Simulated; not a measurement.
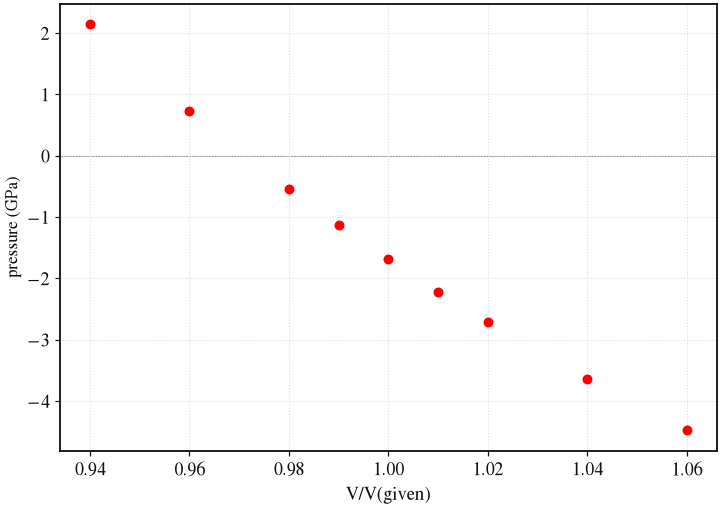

The plot gives the computed pressure against V/V(given) for SnS, space group Fm-3m (No. 225).

Cell as given: a = 4.101 Å, b = 4.101 Å, c = 4.101 Å, α = 60.00°, β = 60.00°, γ = 60.00°; 2 atoms.

Computed with an electronic-structure code: periodic Kohn-Sham DFT of a crystal at fixed atoms, scaled to the stated factor times the given cell; pressure positive in compression. Level: PBEsol.

- method: frozen-core PAW
- relativity: scalar
- k mesh: 9×9×9
- occupations: Fermi–Dirac
- smearing width: 0.03 eV
- wave cutoff: 420 eV
- PAW set: soft_2

V(given) is 24.39 Å³/atom.

> What does the pressure do across the range?

It falls from 2.148 GPa at V/V(given) 0.94 to −4.481 GPa at 1.06, and changes sign near 0.97.

> What does the calculation give for the volume at zero pressure from a fit of the pressures?

23.7 Å³/atom.

Caveats: PAW files made with PBE; small gap, it may come from the mesh.

Run times: 9 timed runs behind this (inputs of 2 atoms) took 3.2 to 12 s of wall time each (median 3.3 s), on one thread of Arm Neoverse V1. The hosts were shared with other jobs. The program was a development build.
